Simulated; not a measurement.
PbF2: geometry relaxation

System: PbF2 (Fm-3m, 3 atoms in the cell).
Method: DFT PBE+D3(BJ), scalar-relativistic, plane waves, PAW, no spin polarisation.

The structure derives from an entry of the Crystallography Open Database. It belongs to a series of runs on one base structure; here: cell and atoms relaxed tightly for response.

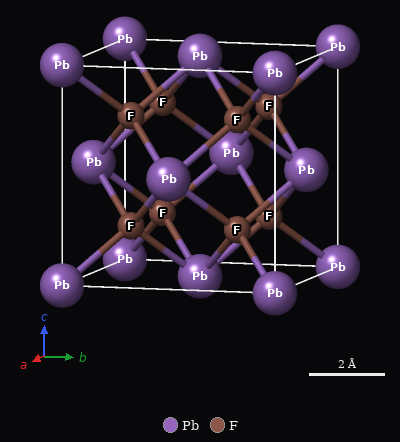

**Figure 1.** The starting structure (ball-and-stick view of the cell 4 times as large as that of the calculation, set on its symmetry axes, seen slightly off an axis).

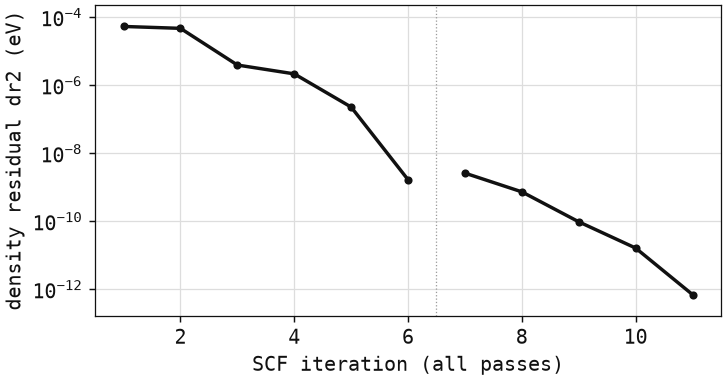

**Figure 2.** Convergence of the self-consistent field: density residual dr2 against the SCF iteration. The dotted lines part the SCF passes of the relaxation: geometry steps, rejected trials and re-solves on a re-selected basis. The passes take 6 and 5 iterations.

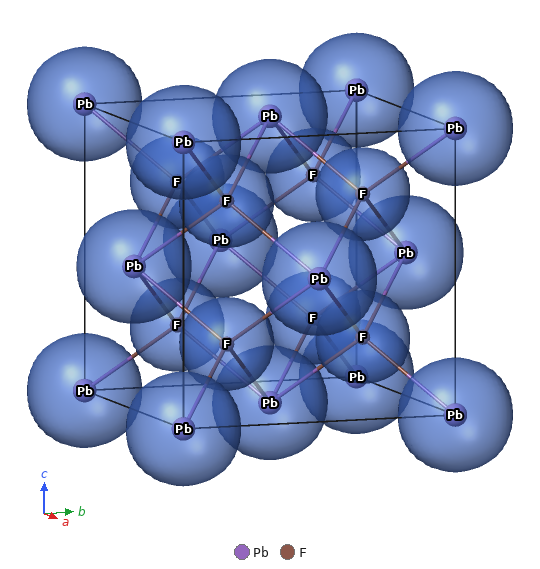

**Figure 3.** Isosurface of the valence charge density (pseudo) at 0.3 e/Å³ (blue), seen slightly off an axis. Sticks mark near contacts. The outline is the cell set on symmetry axes. At this value the density breaks into separate islands; it holds about 85 % of the electrons treated as valence (semicore included). It is pinched off along the Pb–F (2.58 Å) contacts. On the grid the lowest density along these lines, outside the cores, is 0.22 e/Å³ (Pb–F, 2.58 Å). In a PAW calculation such maps are meaningful between the atoms, not at the nuclei.

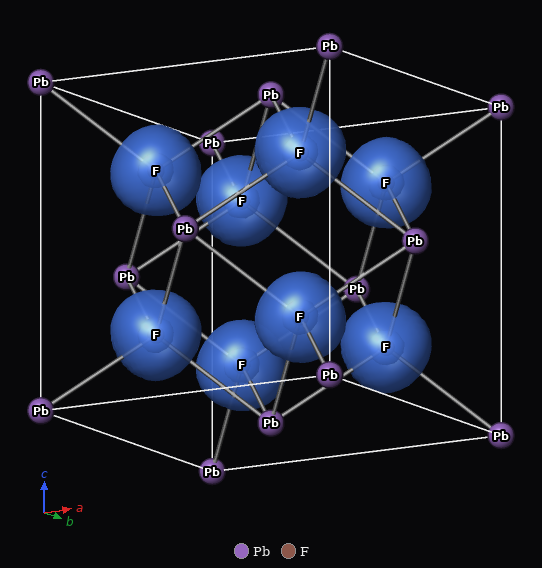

**Figure 4.** Isosurface of the ELF at 0.7 (blue), seen at an oblique angle. Core shells and regions of very low density are left out. Sticks mark near contacts. The outline is the cell set on symmetry axes. Along the contacts the grid gives the following.

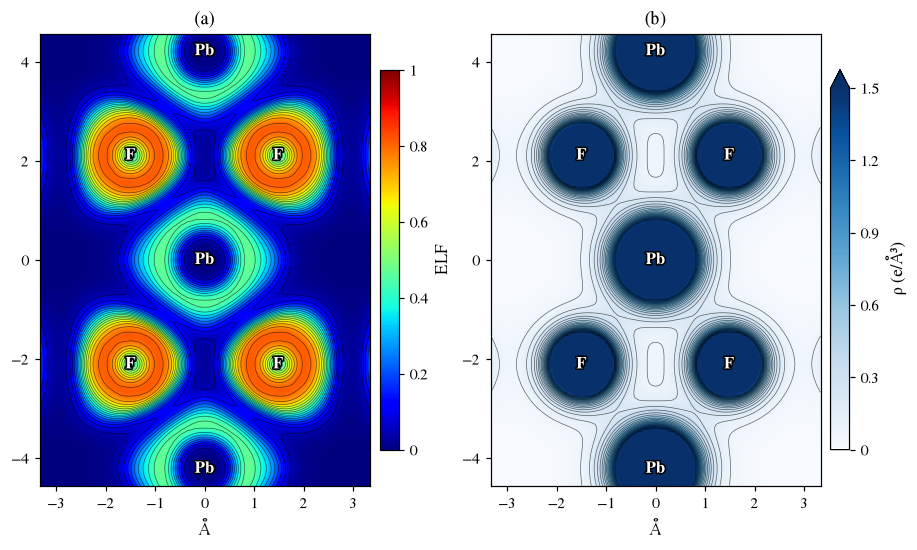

**Figure 5.** (a) electron localisation function; (b) valence electron density on the (011) plane of the conventional cell. The section cuts through Pb and F sites. Away from the nuclei the density in this plane falls to 0.003 e/Å³ at its lowest.

The input and output of the run follow.

The input:
```yaml
crystal:
  lattice:
    - [0.0, 2.9811928465, 2.9811928465]
    - [2.9811928465, 0.0, 2.9811928465]
    - [2.9811928465, 2.9811928465, 0.0]
  atoms:
    - { symbol: Pb, position: [0.0, 0.0, 0.0] }
    - { symbol: F, position: [0.25, 0.25, 0.25] }
    - { symbol: F, position: [0.75, 0.75, 0.75] }
basis:
  ecutwfc: 420
kpoints:
  mp_grid: { grid: [8, 8, 8] }
hamiltonian:
  xc: pbe
  dispersion: d3bj
scf:
  occupations: { method: fixed }
output:
  forces: true
  stress: true
  eigenvalues: true
  write_density: true
  write_potential: true
  elf: true
  volumetric_format: npy
relax:
  adjacent_minimum: "off"
  f_tol: 0.001
  max_steps: 60
  cell: { stress_tol: 0.01 }
```

Launch command:
```bash
dft run input.yaml --threads 1 --pin off --max-ram 1228MiB --backend cpu --events-out ev --progress --plain --runs-dir out
```

The program's output:
```
Engine: dft, aarch64-unknown-linux-gnu
Pseudopotentials: kind: paw
Pseudopotential: Pb, paw, valence charge 14, recommended cutoff 420 eV (normal), Pb.paw
Pseudopotential: F, paw, valence charge 7, recommended cutoff 420 eV (normal), F.paw
Functional definition: PBE
  parameter kappa = 0.804
  parameter beta = 0.06672455060314922
  exchange = pbe_x(kappa = kappa, mu = beta*pi^2/3)
  correlation = pbe_c(beta = beta)
Crystal: 3 atoms, lattice volume = 52.991 Å³
Basis set: ecut = 420 eV, 1037 PW (Γ), exchange–correlation on 60×60×60 points (8 copies of the dense FFT grid, shifted against one another)
Bands: 18, of which v1, the nominal top of the filled ones, is band 14 counted from 1 (13 counted from 0)
Symmetry: 48 space group operations
Space group: Fm-3m (ITA 225), of the structure as read, at distance tolerance 3.8e-5 Å
k-points: 29 of 512
Non-local potential: Pb, projectors of the file, l = 0: 2, l = 1: 2, l = 2: 2, l = 3: 2
Non-local potential: F, projectors of the file, l = 0: 2, l = 1: 2, l = 2: 1
PAW form: soft (Blöchl's): semilocal exchange-correlation on the pseudo side does not see the compensation charge
PAW one-centre angular grid: Pb, 590 points (default); XC on 64 Gauss nodes
PAW one-centre angular grid: F, 110 points (default); XC on 64 Gauss nodes
Initial density: superposition of atomic densities (neutral atoms: chi_scale 0, normalization atom), corrected by the library's trained network
Initial wavefunctions: pseudopotential atomic-orbital guess
Functional: x = pbe(κ = 0.804, μ = 0.2195149727645171), c = pbe(β = 0.06672455060314922)
SCF iter   1: F=—  HF=-13525.160900 eV  |F-HF|=—  |Δ(HF+E_count)|=         —  Δρ=4.74e-4  dr2=5.39e-5  ethr=1.77e-3  ⟨swp⟩=4.9  Hψ=2230  notcnv=0  defer=50
preconditioner: auto → none  [insulator: Δε(μ)=4.418 eV  Ē_g=17.070 eV  n_scr=14 (ndim 8)  ℏωp=27.0 eV  f_vac=0.138  ε∞_Penn≈3.5]
SCF iter   2: F=—  HF=-13525.160036 eV  |F-HF|=—  |Δ(HF+E_count)|=   8.64e-4  Δρ=4.56e-4  dr2=4.74e-5  ethr=1.93e-7  ⟨swp⟩=3.2  Hψ=1443  notcnv=0  defer=49
SCF iter   3: F=—  HF=-13525.160064 eV  |F-HF|=—  |Δ(HF+E_count)|=   2.77e-5  Δρ=1.85e-4  dr2=3.95e-6  ethr=1.69e-7  ⟨swp⟩=2.0  Hψ=703  notcnv=0  defer=49
SCF iter   4: F=—  HF=-13525.160106 eV  |F-HF|=—  |Δ(HF+E_count)|=   4.22e-5  Δρ=7.86e-5  dr2=2.17e-6  ethr=1.41e-8  ⟨swp⟩=2.0  Hψ=946  notcnv=0  defer=52
SCF iter   5: F=—  HF=-13525.160106 eV  |F-HF|=—  |Δ(HF+E_count)|=   4.52e-7  Δρ=2.76e-5  dr2=2.29e-7  ethr=7.75e-9  ⟨swp⟩=2.1  Hψ=898  notcnv=0  defer=52
SCF iter   6: F=-13525.160105 eV  HF=-13525.160105 eV  |F-HF|=1.55e-9  |Δ(HF+E_count)|=   8.63e-8  Δρ=2.90e-6  dr2=1.67e-9  ethr=3.57e-10  ⟨swp⟩=12.6  Hψ=3827  notcnv=0
SCF 1 converged in 6 iterations: F = -13525.160105 eV  dr2 = 1.67e-9
  greatest PAW one-centre occupation: 0.984 electrons in one spin orbital (limit 2), on the Pb atom at site 0 (counted from 0), in its partial waves of l = 2
relax step   1: F+E_penalty+E_count = -13525.16010549 eV  Δ(F+E_penalty+E_count) = +0.000e0 eV  max|allowed force component| = 1.465e-17 eV/Å  Δτ_max = 0.0000 Å  P = +0.004 GPa  Ω = 52.991 Å³  (6 SCF iters, dr2 threshold 1.00e-7 eV, accepted)
Initial density: handed on by an earlier stage of this run
Initial wavefunctions: pseudopotential atomic-orbital guess (no wavefunctions were taken with the density)
iter 1 solved again at ethr=3.53e-8 eV; its pass at ethr=3.10e-3 eV (dr2=9.89e-6 eV) is discarded
SCF iter   1: F=—  HF=-13525.160133 eV  |F-HF|=—  |Δ(HF+E_count)|=         —  Δρ=3.57e-6  dr2=2.61e-9  ethr=3.53e-8  ⟨swp⟩=3.0  Hψ=3710  notcnv=0  defer=49
preconditioner: auto → none  [insulator: Δε(μ)=4.422 eV  Ē_g=17.072 eV  n_scr=14 (ndim 8)  ℏωp=27.0 eV  f_vac=0.138  ε∞_Penn≈3.5]
SCF iter   2: F=—  HF=-13525.160105 eV  |F-HF|=—  |Δ(HF+E_count)|=   2.78e-5  Δρ=1.40e-6  dr2=7.34e-10  ethr=9.32e-12  ⟨swp⟩=2.9  Hψ=1062  notcnv=0  defer=49
SCF iter   3: F=—  HF=-13525.160105 eV  |F-HF|=—  |Δ(HF+E_count)|=  4.13e-10  Δρ=7.87e-7  dr2=9.65e-11  ethr=2.62e-12  ⟨swp⟩=2.1  Hψ=753  notcnv=0  defer=49
SCF iter   4: F=—  HF=-13525.160105 eV  |F-HF|=—  |Δ(HF+E_count)|=  4.33e-10  Δρ=3.07e-7  dr2=1.63e-11  ethr=1.00e-12  ⟨swp⟩=2.8  Hψ=883  notcnv=0  defer=49
SCF iter   5: F=-13525.160105 eV  HF=-13525.160105 eV  |F-HF|=5.46e-12  |Δ(HF+E_count)|=  1.36e-10  Δρ=5.99e-8  dr2=6.98e-13  ethr=1.00e-12  ⟨swp⟩=7.6  Hψ=3017  notcnv=0
SCF 2 converged in 5 iterations: F = -13525.160105 eV  dr2 = 6.98e-13
relax step   2: F+E_penalty+E_count = -13525.16010549 eV  Δ(F+E_penalty+E_count) = -1.051e-9 eV  max|allowed force component| = 1.542e-17 eV/Å  Δτ_max = 0.0000 Å  P = +0.004 GPa  Ω = 52.991 Å³  stress off target by 4.22e-3 GPa  SCF on the basis re-selected at this cell (its energy is not comparable with the rows above)  (5 SCF iters)
basis re-selected at this cell: Δ(F+E_penalty+E_count) = -1.051e-9 eV, ΔP = -0.000 GPa vs the last step (what re-selecting the basis moved, of the pressure what is left beyond the Pulay correction that the steps carried, after the strain that the cell walked since its last selection, with what the two solves' SCF thresholds leave and, on support functions, any second-order correction that the steps lacked; it is no measure of the basis error at this ecutwfc). This SCF's stress stands 4.22e-3 GPa from its target on what of the cell is left free (relax.cell.stress_tol is 1.00e-2 GPa) and its largest allowed force component is 1.54e-17 eV/Å (relax.f_tol is 1.00e-3 eV/Å): within both
SCF converged after 5 iterations
Free energy (F): -13525.160105 eV
Harris-Foulkes:  -13525.160105 eV  (|F-HF|=5.46e-12)
Internal energy: -13525.160105 eV  (E = F + TS)
E sigma→0 (E₀):  -13525.160105 eV
Fermi energy:    4.758645 eV
--- Per-component energies (eV) ---
  E_band       = -128.493500
  E_kinetic    = 698.024105
  E_local      = -2273.318584  (includes V_loc(G=0)·N_el)
  E_nonlocal   = 496.931101
  E_hartree    = 873.239796
  E_xc         = -381.645069
  E_vxc        = -338.132116  (∫ρ·V_xc dr)
  E_paw        = -10801.680260  (= ΣΔE_a)
  E_vpaw       = -458.481710  (= ΣTr[D̂ρ^β])
  E_aug_tail   = 0.004123  (compensation charges beyond the density's cutoff)
  E_ewald      = -2136.262682
  E_disp       = -0.452635  (pairwise vdW)
  E_smearing   = -0.000000  (= −TS)
  E_closure    = -0.000000  (closes the sum)
  Σ components = -13525.160105   (vs F -13525.160105, Δ=0.00e0)
--- Forces (eV/Å), atoms counted from 1 ---
  atom   1  Pb    -0.00000000     0.00000000     0.00000000
  atom   2  F     -0.00000000     0.00000000     0.00000000
  atom   3  F      0.00000000    -0.00000000     0.00000000
  max |Σ_I F_I| component: 2.31e-17 eV/Å
--- Stress (GPa, compression-positive) ---
        0.004219      -0.000000      -0.000000
       -0.000000       0.004219      -0.000000
        0.000000       0.000000       0.004219
  P = ⅓ Tr σ = 0.0042 GPa (0.042 kbar)
--- Band table (eV; the first three rows and the last of 29) ---
  k-point 0: bands = ["-16.2014", "-15.6140", "-9.6661", "-9.6661", "-9.6661", "-9.6156", "-9.6156", "0.1282", "2.3906", "2.3906", "2.3906", "2.8824", "2.8824", "2.8824", "11.5168", "11.5168", "11.5168", "15.3582"]
  k-point 1: bands = ["-16.1730", "-15.6397", "-9.6603", "-9.6603", "-9.6364", "-9.6155", "-9.6155", "-0.1150", "2.2678", "2.3622", "2.3622", "2.8575", "2.8575", "3.2701", "10.9929", "11.6391", "11.6391", "16.2460"]
  k-point 2: bands = ["-16.0982", "-15.7066", "-9.6518", "-9.6518", "-9.6098", "-9.6098", "-9.5666", "-0.5762", "2.0911", "2.2934", "2.2934", "2.7976", "2.7976", "3.9540", "10.2745", "11.9385", "11.9385", "17.5499"]
  k-point 28: bands = ["-15.8862", "-15.8862", "-9.6343", "-9.6064", "-9.5850", "-9.5207", "-9.5207", "-1.5080", "1.1805", "2.1972", "2.1972", "3.2342", "3.3499", "4.7586", "10.7913", "10.7913", "12.2150", "14.9242"]
--- Relaxed structure (1 steps of the walk, 1 accepted, 1 SCFs on fresh bases) ---
  F+E_penalty+E_count = -13525.16010549 eV   max|allowed force component| = 1.542e-17 eV/Å   (the final SCF, on the basis selected at the relaxed cell)
  cell:  # Å, volume = 52.9908 Å³
    - [0.0, 2.9811928465, 2.9811928465]
    - [2.9811928465, 0.0, 2.9811928465]
    - [2.9811928465, 2.9811928465, 0.0]
  atoms:
    - { symbol: Pb, position: [0.0, 0.0, 0.0] }
    - { symbol: F, position: [0.25, 0.25, 0.25] }
    - { symbol: F, position: [0.7499999999999999, 0.7499999999999999, 0.7499999999999999] }
```

Trajectory as extended XYZ (Å, eV, eV/Å), 2 frames, from step=1 to step=2:
```
3
Lattice="0.0000 2.9812 2.9812 2.9812 0.0000 2.9812 2.9812 2.9812 0.0000" Properties=species:S:1:pos:R:3:forces:R:3 step=1 energy=-13525.16011 pressure_GPa=0.00
Pb    0.0000    0.0000    0.0000    0.0000   0.0000   0.0000
F     1.4906    1.4906    1.4906    0.0000   0.0000   0.0000
F     4.4718    4.4718    4.4718    0.0000   0.0000   0.0000
3
Lattice="0.0000 2.9812 2.9812 2.9812 0.0000 2.9812 2.9812 2.9812 0.0000" Properties=species:S:1:pos:R:3:forces:R:3 step=2 energy=-13525.16011 pressure_GPa=0.00
Pb    0.0000    0.0000    0.0000    0.0000   0.0000   0.0000
F     1.4906    1.4906    1.4906    0.0000   0.0000   0.0000
F     4.4718    4.4718    4.4718    0.0000   0.0000   0.0000
```

Results in brief:

```csv
quantity,value
outcome,converged
space group (tolerance 0.01 Å),Fm-3m (225)
electrons treated,28
free energy,−13525.1601 eV
Fermi energy,4.759 eV
gap on the k-point mesh,4.42 eV
pressure,0.00 GPa
final volume,52.99 Å³
largest force (length of the vector) at the end,under 0.001 eV/Å
final cell,"a = 4.216 Å, b = 4.216 Å, c = 4.216 Å, α = 60.00°, β = 60.00°, γ = 60.00°"
hardware,"1 thread of Arm Neoverse N1, 90 GiB of memory available, shared host"
wall time,7.2 s
peak memory,0.32 GiB
```

Spin–orbit coupling is left out, which matters for Pb.
